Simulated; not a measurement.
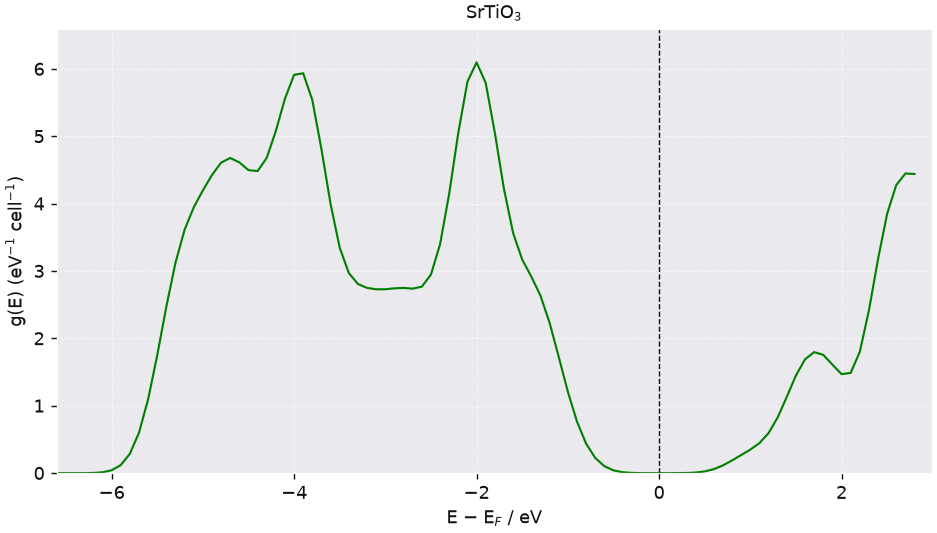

Density of states. Energies are counted from the Fermi level. The DOS curve is built from the levels of the k mesh with Gaussians 0.55 eV wide, which also blur the band edges; ripples of that width can come from the mesh.

System: cubic perovskite-type SrTiO3, space group Pm-3m, 5 atoms in the cell, relaxed with r2SCAN.

```cif
data_structure
_symmetry_space_group_name_H-M 'P 1'
_symmetry_Int_Tables_number 1
_cell_length_a 3.9069
_cell_length_b 3.9069
_cell_length_c 3.9069
_cell_angle_alpha 90.000
_cell_angle_beta 90.000
_cell_angle_gamma 90.000
_cell_volume 59.63
loop_
_atom_site_label
_atom_site_type_symbol
_atom_site_fract_x
_atom_site_fract_y
_atom_site_fract_z
_atom_site_occupancy
Sr1 Sr 0.00000 0.00000 0.00000 1
Ti1 Ti 0.50000 0.50000 0.50000 1
O1 O 0.50000 0.00000 0.50000 1
O2 O 0.50000 0.50000 0.00000 1
O3 O 0.00000 0.50000 0.50000 1
```

Computed with an electronic-structure code: PBE, built-in PAW set, no spin polarisation, no spin-orbit coupling, 6×6×6 k mesh, 420 eV cutoff, Fermi-Dirac smearing of 0.02 eV.

Metal or insulator, going by the density of states?

Answer. There is a gap; over the k points computed it is 1.88 eV (indirect; the smallest direct gap on the k mesh is 2.23 eV).

LDA, GGA and most meta-GGA functionals understate gaps. The cell is at 4 GPa in this functional. The cell comes from a database of computed structures, and whether it is the stable form of this composition wasn't checked.

Run time: the PBE band structure behind this (5 atoms in its input) took 1.3 s of wall time on 4 threads of Arm Neoverse V1, with a peak memory of 0.35 GiB. The command was `dft run input.yaml --threads 4 --pin off --max-ram 5529MiB --backend cpu --events-out ev --progress --plain --runs-dir out`. The host was shared with other jobs. The program was a development build.
